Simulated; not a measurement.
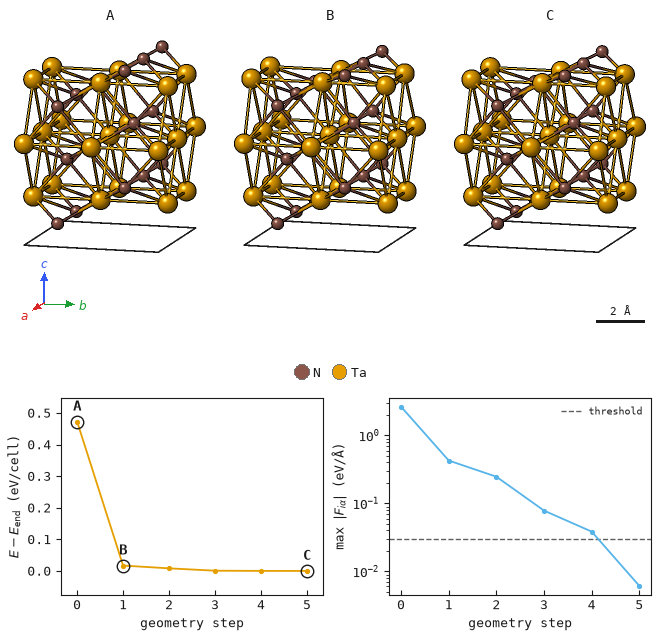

Frames of a constrained relaxation of a slab of composition TaN (cut from the P6_3/mmc phase), marked on the history of the run. A ball-and-stick model of the 2 × 1 repeat of the cell, outlined in the plane, without the vacuum, seen slightly off an axis.

Case: clean slab, lower half held. The slab is the (1 0 0) face of TaN. 5 atoms are held fixed.

Method: DFT r2SCAN, scalar-relativistic, plane waves, PAW. Set-up: plane-wave cutoff 500 eV; k-point mesh 10 × 5 × 1; occupations gaussian; smearing width 0.1 eV; no spin polarisation; dipole correction; atoms relaxed in a fixed cell; force threshold 0.03 eV/Å; at most 70 steps.

Q: Describe the path.

A: The largest move is that of an N atom, 0.21 Å along the normal (−c). By element the largest moves are N 0.21 Å, Ta 0.08 Å. The cell stays as it was. Among the contacts that change: Ta–Ta 2.946 → 2.793 Å, Ta–Ta 2.946 → 3.099 Å, N–Ta 2.231 → 2.114 Å, N–Ta 2.231 → 2.159 Å. Bond angles that change, for instance: Ta–N–Ta 135.9° → 144.5°, Ta–N–Ta 81.1° → 86.7°, Ta–N–Ta 82.6° → 86.3°. After 5 geometry steps the energy has fallen by 0.472 eV per cell of the calculation. Largest force component left free by the constraints: 2.6 eV/Å at the start, 0.0061 eV/Å at the end. From step 0 to 1: an N atom moves most (0.19 Å), energy −0.455 eV per cell of the calculation. From step 1 to 5: Ta atoms move most (0.04 Å), energy −17.0 meV per cell of the calculation.

Time and hardware: a run of the r2SCAN relaxation behind this (12 atoms in its input) needed 4.2 min of wall time on 4 threads of AMD EPYC 7R43 (Zen 3), with a peak memory of 2 GiB. Command: `dft run input.yaml --threads 4 --pin off --max-ram 10240MiB --backend cpu --events-out ev --progress --plain --runs-dir out`. The host was shared, so the time is rough. The program was a development build.
